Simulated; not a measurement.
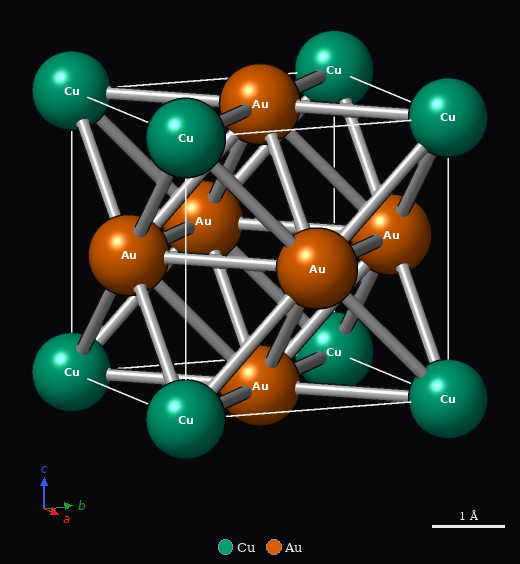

Reference structure: a symmetric starting cell of CuAu₃. Style: ball-and-stick. Shown: the cell of the calculation, slightly off an axis.

All numbers below come from DFT PBE, scalar-relativistic, plane waves, PAW. Set-up: plane-wave cutoff 420 eV; k-point mesh 10 × 10 × 10; occupations gaussian; smearing width 0.1 eV; no spin polarisation.

Now this is done to it. The cell is strained by −0.7 % along a and −3.7 % across it (volume −8.0 %) and the Au atoms are displaced by 0.14 Å relative to the cell: Au4 0.14 Å along −a. No relaxation follows. The starting cell wasn't computed here and needn't be at equilibrium, so the pressure needn't be due to the change alone.

Input
```yaml
crystal:
  lattice:
    - [3.950349, 0.0, 0.0]
    - [0.0, 3.830949, 0.0]
    - [0.0, 0.0, 3.830949]
  atoms:
    - { symbol: Cu, position: [0.0, 0.0, 0.0] }
    - { symbol: Au, position: [0.0, 0.5, 0.5] }
    - { symbol: Au, position: [0.5355330041, 0.0, 0.5] }
    - { symbol: Au, position: [0.4644669959, 0.5, 0.0] }
basis:
  ecutwfc: 420
kpoints:
  mp_grid: { grid: [10, 10, 10] }
hamiltonian:
  xc: pbe
scf:
  occupations: { method: gaussian, width: 0.1 }
output:
  forces: true
  stress: true
  eigenvalues: true
```

Command:
```bash
dft run input.yaml --threads 1 --pin off --max-ram 1331MiB --backend cpu --events-out ev --progress --plain --runs-dir out
```

**Predict the response.**

The pressure is 29.2 GPa (not all of it need come from the change, since the unchanged cell can be under pressure at this level too). The principal stresses (compression positive) are 28.0 GPa along a and 29.7 GPa across it. The largest forces, 1.2 eV/Å, act on Au3 and Au4; on Au3 it points along −a. The forces point straight back along the displacements (cosine −1.00). Among the bonded contacts that change: Au–Au 2.814 → 2.652 to 2.854 Å, Au–Cu 2.814 → 2.652 to 2.854 Å. The space group (tolerance 0.01 Å) goes from Pm-3m (No. 221) to P-4m2 (No. 115).

The changed structure in the same view:

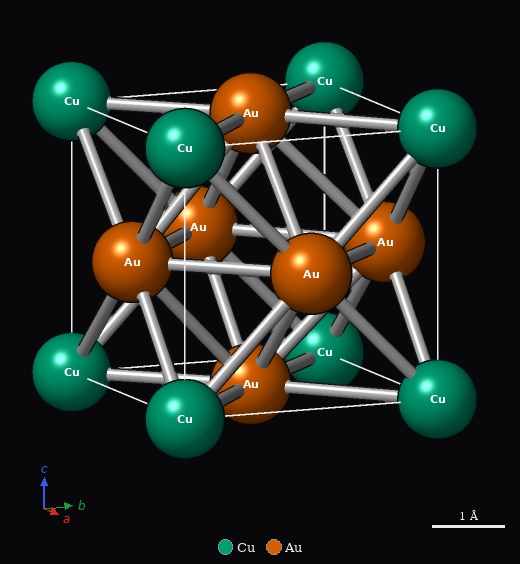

Cost: the PBE single point behind this (4 atoms in its input) took 27 s of wall time on one thread (processor not recorded). The program was a development build.
